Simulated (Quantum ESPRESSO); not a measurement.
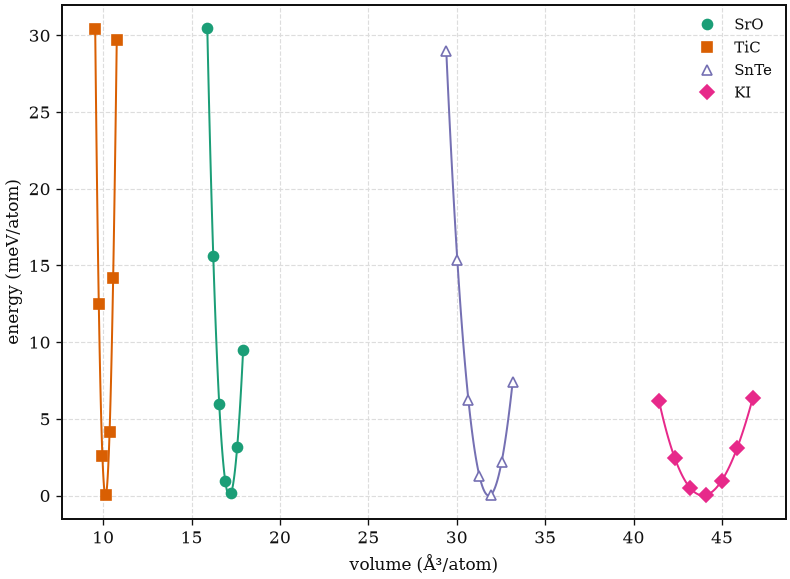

Plotted: energy against volume, with one curve for each compound, for KI, SnTe, SrO and TiC (all in space group Fm-3m (No. 225)).

Calculation (Quantum ESPRESSO 7.5): plane-wave DFT, no spin polarisation; energies at scaled volumes of the given cell, shape and fractions fixed, counted from the fit's minimum, third-order Birch-Murnaghan fit. Level: r2SCAN.

occupations Fermi–Dirac; smearing width 0.05 eV; potentials SG15 PBE 1.2.

Settings that differ: SrO: density cutoff 4790 eV, wave cutoff 1200 eV, k mesh 7×7×7; TiC: density cutoff 4790 eV, wave cutoff 1200 eV, k mesh 8×8×8; SnTe: density cutoff 3810 eV, wave cutoff 952 eV, k mesh 5×5×5; KI: density cutoff 4080 eV, wave cutoff 1020 eV, k mesh 5×5×5.

**Order the curves by fitted equilibrium volume, smallest first.**

TiC 10.131, SrO 17.137, SnTe 31.813, KI 43.923 Å³/atom.

**Order the curves by fitted bulk modulus, smallest first.**

KI 12.6, SnTe 44.7, SrO 93.4, TiC 263.7 GPa.

Keep in mind: potentials made for another functional.

The computed values:

SrO:
```json
{"volume (Å³/atom)": "15.89", "energy (meV/atom)": "30.49"}
{"volume (Å³/atom)": "16.23", "energy (meV/atom)": "15.62"}
{"volume (Å³/atom)": "16.56", "energy (meV/atom)": "5.95"}
{"volume (Å³/atom)": "16.90", "energy (meV/atom)": "0.97"}
{"volume (Å³/atom)": "17.24", "energy (meV/atom)": "0.18"}
{"volume (Å³/atom)": "17.58", "energy (meV/atom)": "3.15"}
{"volume (Å³/atom)": "17.92", "energy (meV/atom)": "9.51"}
```

TiC:
```json
{"volume (Å³/atom)": "9.55", "energy (meV/atom)": "30.42"}
{"volume (Å³/atom)": "9.75", "energy (meV/atom)": "12.48"}
{"volume (Å³/atom)": "9.95", "energy (meV/atom)": "2.61"}
{"volume (Å³/atom)": "10.16", "energy (meV/atom)": "0.06"}
{"volume (Å³/atom)": "10.36", "energy (meV/atom)": "4.13"}
{"volume (Å³/atom)": "10.56", "energy (meV/atom)": "14.21"}
{"volume (Å³/atom)": "10.77", "energy (meV/atom)": "29.73"}
```

SnTe:
```json
{"volume (Å³/atom)": "29.40", "energy (meV/atom)": "29.00"}
{"volume (Å³/atom)": "30.03", "energy (meV/atom)": "15.34"}
{"volume (Å³/atom)": "30.66", "energy (meV/atom)": "6.25"}
{"volume (Å³/atom)": "31.28", "energy (meV/atom)": "1.28"}
{"volume (Å³/atom)": "31.91", "energy (meV/atom)": "0.04"}
{"volume (Å³/atom)": "32.53", "energy (meV/atom)": "2.18"}
{"volume (Å³/atom)": "33.16", "energy (meV/atom)": "7.40"}
```

KI:
```json
{"volume (Å³/atom)": "41.45", "energy (meV/atom)": "6.14"}
{"volume (Å³/atom)": "42.33", "energy (meV/atom)": "2.45"}
{"volume (Å³/atom)": "43.21", "energy (meV/atom)": "0.47"}
{"volume (Å³/atom)": "44.09", "energy (meV/atom)": "0.03"}
{"volume (Å³/atom)": "44.97", "energy (meV/atom)": "0.95"}
{"volume (Å³/atom)": "45.85", "energy (meV/atom)": "3.10"}
{"volume (Å³/atom)": "46.74", "energy (meV/atom)": "6.35"}
```

Timing: 4 timed runs behind this (r2SCAN equation of state; inputs of 2 atoms) took 9.2 to 17 min of wall time each, on 4 MPI ranks of various Arm Neoverse and Intel Xeon processors. Launch command of the longest: `OMP_NUM_THREADS=1 mpirun -n 4 pw.x -nk 2 -in pw.in > pw.out`. The hosts were shared with other jobs.
